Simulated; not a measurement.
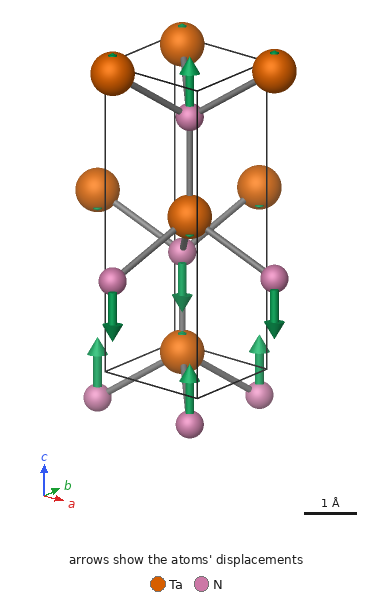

Normal modes of solid TaN, space group P6₃mc (No. 186), at the zone centre. The optical levels lie at 85 (×2), 169, 352 (×2), 468 (×2), 558, 637 cm⁻¹. One mode is drawn. The green arrows are the displacements of the atoms (eigenvector over the root of the mass), of arbitrary overall length and sign. Style: ball-and-stick. Shown: the cell of the calculation, slightly off an axis.

All numbers below come from an electronic-structure code, DFT PBE, scalar-relativistic, plane waves, PAW. Settings: plane-wave cutoff 420 eV; k-point mesh 18 × 18 × 8; occupations fermi dirac; smearing width 0.15 eV; no spin polarisation.

The frequencies depend somewhat on the k-mesh and the smearing.

Which of these frequencies is the drawn mode's?

Answer. The level at 558 cm⁻¹. This is the B₁ mode, optical level 5 of 6, counted from below, silent by symmetry (neither infrared- nor Raman-active). All motion is along c; atoms of one kind move against one another, with no net shift of any sublattice; it stretches short N–Ta bonds (1.98 Å); the kinetic energy is shared as N 94 %, Ta 6 %.

Cost: a run of the PBE phonon calculation behind this needed 12 min of wall time on one thread of Intel Xeon Platinum 8375C (Ice Lake), with a peak memory of 2.2 GiB. The host was shared, so the time is rough. The program was a development build.
